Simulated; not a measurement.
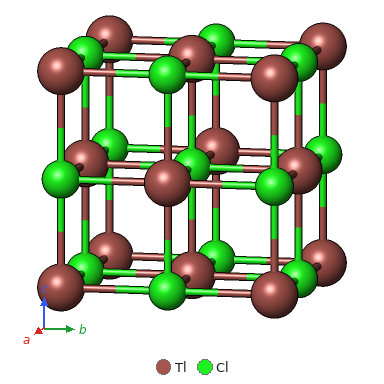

System: TlCl, space group Fm-3m (No. 225). The picture shows the conventional cell.

Input of the run:
```
crystal:
  lattice:
    - [0.0, 2.7254780338, 2.7254780338]
    - [2.7254780338, 0.0, 2.7254780338]
    - [2.7254780338, 2.7254780338, 0.0]
  atoms:
    - { symbol: Tl, position: [0.0, 0.0, 0.0] }
    - { symbol: Cl, position: [0.5, 0.5, 0.5] }
basis:
  ecutwfc: 420
kpoints:
  mp_grid: { grid: [8, 8, 8] }
hamiltonian:
  xc: pbesol
scf:
  occupations: { method: fixed }
output:
  eigenvalues: true
phonons:
  method: dfpt
  dielectric: true
  rigid_motions: translations
  eigenvectors: true
```

Computed with an electronic-structure code: optical phonons of an insulator on the approach to the zone centre along x, y and z with the field of polar modes, imaginary frequencies are negative, field response on a mesh refined by the program; plane waves with PAW datasets. Level: PBEsol, no spin polarisation.

```json
{"setting": "wave cutoff", "value": "420 eV"}
{"setting": "k mesh", "value": "8×8×8"}
{"setting": "occupations", "value": "fixed"}
{"setting": "pressure", "value": "31 GPa"}
```

What does the calculation give for the polar optical modes, transverse and longitudinal, approaching the zone centre along x?

The transverse (TO, twofold) lines lie at 212.4 and the longitudinal (LO) ones at 225.2 cm⁻¹, the same along x, y and z by the cubic symmetry.

```csv
at,frequency (cm⁻¹),degeneracy,dipole strength ((D/Å)²/amu)
x,212.4,2,11.5
x,225.2,1,5.76
```

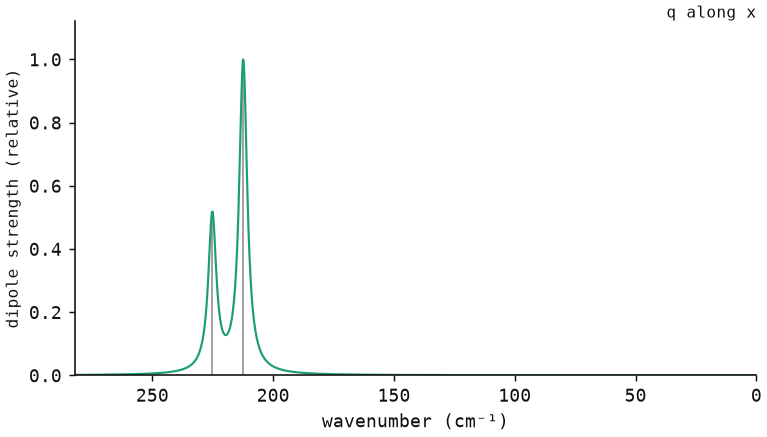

Lines are broadened by Lorentzians of 4 cm⁻¹ full width; the spectrum is scaled to its strongest line.

Limits of the calculation: a crossing between the sampled k points may be missed; field response not converged on the k mesh; gap may have closed between mesh points.

Timing: the PBEsol phonon run behind this took 61 s on one thread (processor not recorded). The program was a development build.
